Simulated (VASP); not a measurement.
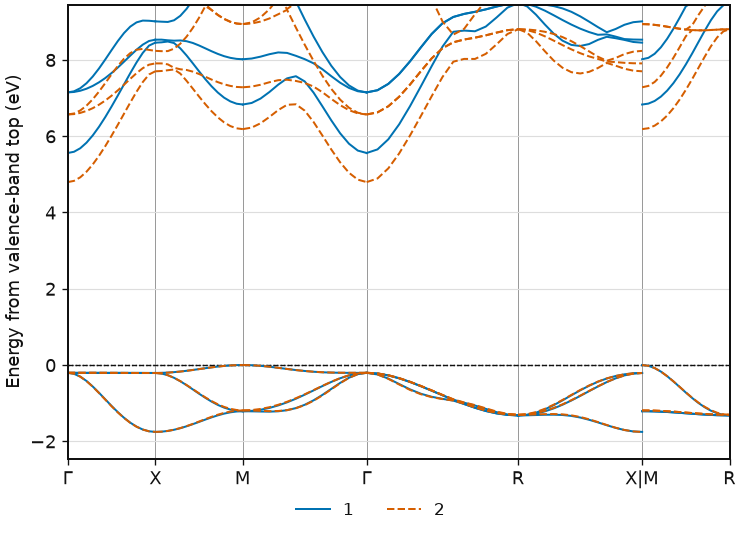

Band structures of CsCl-type KCl, space group Pm-3m, 2 atoms in the cell (cubic a = 3.839 Å), by two methods on the same cell. Each is counted from its own valence-band top.

**Which curve is which? The methods: r2SCAN, PBE.**

1 is r2SCAN; 2 is PBE. r2SCAN gives a gap of 5.56 eV along the path and PBE gives a gap of 4.80 eV along the path.

Settings. r2SCAN: VASP PAW PBE potentials, release 64 (K_sv, Cl), no spin polarisation, no spin-orbit coupling, 8×8×8 k mesh, 520 eV cutoff, Gaussian smearing of 0.02 eV (VASP 6.6.1). PBE: PBE with ULG dispersion, VASP PAW PBE potentials, release 54 (K_sv, Cl), no spin polarisation, no spin-orbit coupling, 7×7×7 k mesh, 520 eV cutoff, Fermi-Dirac smearing of 0.02 eV (VASP 6.6.1).

LDA, GGA and most meta-GGA functionals understate gaps. The usual form of KCl is rocksalt. r2SCAN: the PAW data sets were made with another functional.

Of two timed runs behind this (inputs of 2 atoms), the shorter took 28 s of wall time and the longer 2.2 min, on one MPI rank of Intel Xeon 6975P-C (Granite Rapids) or Intel Xeon Platinum 8559C (Emerald Rapids). Of these: r2SCAN band structure, 2.2 min. The hosts were shared with other jobs.
